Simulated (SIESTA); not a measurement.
## NiS: 7 runs along one coordinate

System: NiS (P6₃/mmc, 4 atoms in the cell).
Method: Kohn-Sham DFT of a periodic cell, PBEsol, PseudoDojo 0.4 standard, converted to PSML, spin-polarised (SIESTA 5.4.2).

The 7 runs differ only in the geometry, by an even scaling of the cell at fixed fractional positions. The structure derives from an entry of the Crystallography Open Database.

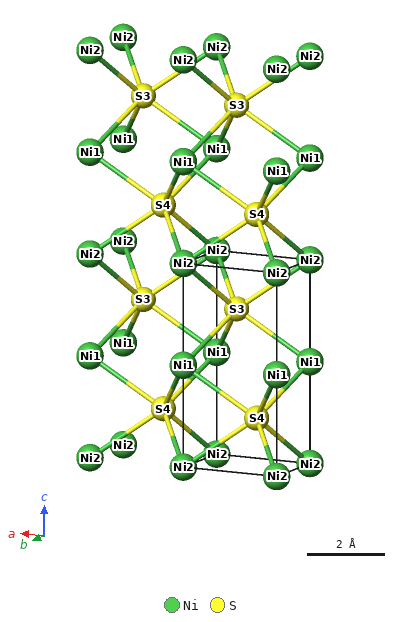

Figure 1. The structure of run 4 (ball-and-stick view of the cell of the calculation, repeated 2 × 1 × 2, seen at an oblique angle; atoms are numbered from 1 in the order of the input). An atom can appear more than once, as a periodic image.

### Input of run 4
```
SystemName                      NiS
SystemLabel                     NiS
NumberOfSpecies                 2
NumberOfAtoms                   4
%block ChemicalSpeciesLabel
  1  28 Ni
  2  16 S
%endblock ChemicalSpeciesLabel

LatticeConstant                 1.0 Ang
%block LatticeVectors
     3.4250000000     0.0000000000     0.0000000000
    -1.7125000000     2.9661370080     0.0000000000
     0.0000000000     0.0000000000     5.3400000000
%endblock LatticeVectors
AtomicCoordinatesFormat         Fractional
%block AtomicCoordinatesAndAtomicSpecies
     0.0000000000     0.0000000000     0.5000000000  1  Ni
     0.0000000000     0.0000000000     0.0000000000  1  Ni
     0.6666666667     0.3333333333     0.7500000000  2  S
     0.3333333333     0.6666666667     0.2500000000  2  S
%endblock AtomicCoordinatesAndAtomicSpecies

%block kgrid.MonkhorstPack
    9   0   0  0.0
    0   9   0  0.0
    0   0   5  0.0
%endblock kgrid.MonkhorstPack
XC.Functional                   GGA
XC.Authors                      PBEsol
PAO.BasisSize                   DZP
PAO.EnergyShift                 0.003 Ry
Mesh.Cutoff                     800 Ry
Spin                            polarized
%block DM.InitSpin
    1   1.000
    2   1.000
    3   0.000
    4   0.000
%endblock DM.InitSpin
OccupationFunction              FD
ElectronicTemperature           0.05 eV
MaxSCFIterations                200
SCF.MustConverge                false
SCF.Mixer.Method                Pulay
SCF.Mixer.Weight                0.1
SCF.Mixer.History               10
SCF.DM.Tolerance                5.0e-05
SCF.H.Tolerance                 1.0e-03 eV
WriteForces                     true
Charge.Mulliken                 end
Charge.Hirshfeld                end
Charge.Voronoi                  end
SaveRho                         true
SaveElectrostaticPotential      true
%block PAO.Basis
  Ni 5
  n=3 0 2
    2.437 0.000
  n=4 0 2
    7.067 0.000
  n=3 1 2
    2.721 0.000
  n=4 1 1
    7.067
  n=3 2 2
    4.466 0.000
%endblock PAO.Basis
```

Command:
```bash
siesta NiS.fdf > NiS.out 2>&1
```

Run 6 has the same physical settings and fractional positions; its lattice vectors (Å) are:
```
   3.470071    0.000000    0.000000
  -1.735035    3.005170    0.000000
   0.000000    0.000000    5.410271
```

### Results, with one run withheld

| run | volume per atom (Å³) | free energy per atom, from the lowest run given (meV) | pressure (GPa) |
| --- | --- | --- | --- |
| 1 | 12.749 | 0.00 | 0.58 |
| 2 | 13.020 | 2.00 | −2.79 |
| 3 | 13.291 | 9.32 | −5.70 |
| 4 | 13.562 | 21.32 | −8.41 |
| 5 | 13.834 | 37.55 | −10.70 |
| 6 | 14.105 | ? | ? |
| 7 | 14.376 | 80.90 | −14.72 |

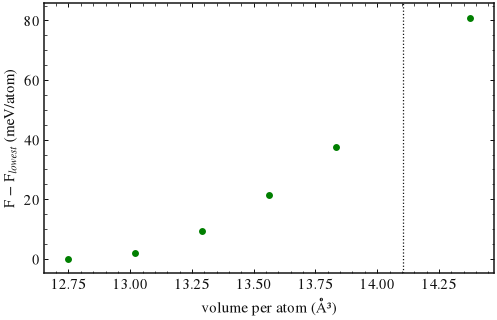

Figure 2. Free energy per atom of the runs given; the dotted line marks run 6.

Estimate the energy of run 6 from the others.

A cubic polynomial in V^(−2/3) (the Birch–Murnaghan form), fitted to the 6 runs given, misses them by at most 0.02 meV per atom. With x = V^(−2/3) − 0.17678 Å⁻², it reads F = 15.989 − 5249 x + 4.2709e+05 x² + 3.2969e+05 x³ (meV per atom). At run 6 it gives 57.55 meV per atom, and the run itself gives 57.50. The slope of the fit gives a pressure −dF/dV of −12.84 GPa there, and the run prints −12.84 GPa. The fit has its minimum at 12.786 Å³ per atom, where V d²F/dV² gives 161 GPa. Cell shape and fractional positions are held, so this is the stiffness under even scaling; the relaxed bulk modulus wasn't computed.

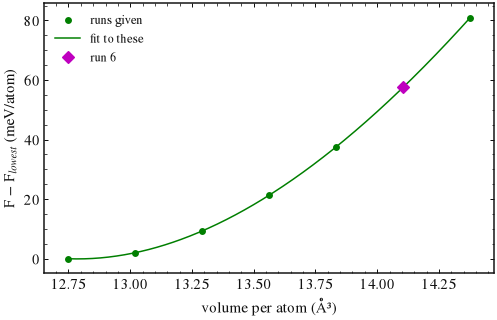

Figure 3. The fit and the withheld run.

### Some lines of the output (run 6)
```
[...]
outcell: Cell volume (Ang**3)        :     56.4191
stepf: Fermi-Dirac step function
siesta: Etot    =     -9718.333543
siesta: FreeEng =     -9718.368052
        iscf     Eharris(eV)        E_KS(eV)     FreeEng(eV)     dDmax    Ef(eV) dHmax(eV)
siesta: E_KS(eV) =            -9723.5643
siesta: E_KS - E_eggbox =     -9723.5643
siesta: Etot    =     -9723.564309
siesta: FreeEng =     -9723.587363
siesta:         Fermi =      -4.509392
siesta: Cell volume =         56.419129 Ang**3
    Orbital volume contribution        =           2.635174 eV
```

Notes: Points of doubt noted for this run: mulliken charges of long orbitals. With a small basis of atomic orbitals these values can differ much from converged plane-wave results.

Time and hardware: 7 timed runs behind this (PBEsol single point; inputs of 4 atoms) took 3.2 to 5 min of wall time each (median 3.7 min), on one thread of AMD EPYC 7R43 (Zen 3). The hosts were shared, so the times are rough.
